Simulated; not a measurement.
Consider this structure.

```cif
data_structure
_symmetry_space_group_name_H-M 'P -4 m 2'
_symmetry_Int_Tables_number 115
_cell_length_a 4.0130
_cell_length_b 4.0130
_cell_length_c 5.3496
_cell_angle_alpha 90.000
_cell_angle_beta 90.000
_cell_angle_gamma 90.000
_cell_volume 86.15
loop_
_atom_site_label
_atom_site_type_symbol
_atom_site_symmetry_multiplicity
_atom_site_Wyckoff_symbol
_atom_site_fract_x
_atom_site_fract_y
_atom_site_fract_z
_atom_site_occupancy
Al1 Al 1 c 0.50000 0.50000 0.50000 1
Ga1 Ga 1 a 0.00000 0.00000 0.00000 1
P1 P 2 g 0.00000 0.50000 0.25218 1
```

> What would you see if this were drawn?

The solid is AlGaP2. The symmetry is that of P-4m2 (No. 115), on a primitive tetragonal lattice. The cell comprises 1 formula unit: 1 Al, 1 Ga, 2 P. The coordination shell of Al holds four P in a tetrahedral arrangement at 2.40 Å. Each Ga is bonded to four P in a tetrahedral arrangement at 2.42 Å. P is coordinated by two Al and two Ga in a tetrahedral arrangement (2.40 Å to Al, 2.42 Å to Ga). The bonds build a three-dimensional framework.

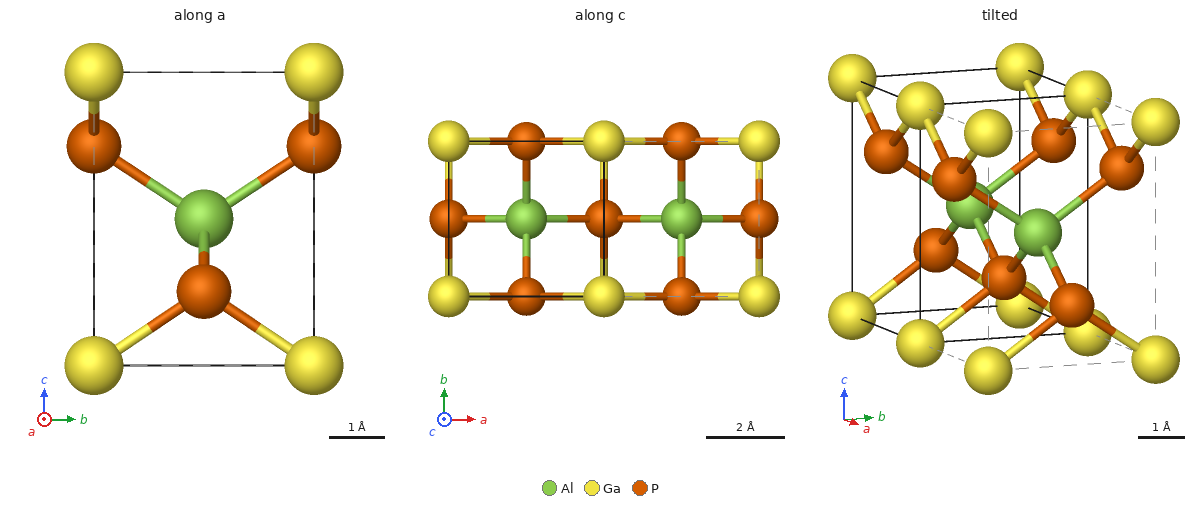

The crystal in a ball-and-stick representation, seen along the a axis, along the c axis and slightly off an axis. The conventional unit cell (solid box) is repeated to 2×1×1 cells.

The initial geometry was a structure listed in the Materials Project. It was relaxed with DFT PBE, scalar-relativistic, plane waves, PAW under a constraint or pressure on the cell, so some stress remains.

Time and hardware: the PBE cell relaxation behind this (4 atoms in its input) took 33 s of wall time on one thread of Intel Xeon Platinum 8488C (Sapphire Rapids), with a peak memory of 0.44 GiB. Launch command: `dft run input.yaml --threads 1 --pin off --max-ram 2560MiB --backend cpu --events-out ev --progress --plain --runs-dir out`. The host was shared with other jobs. The program was a development build.
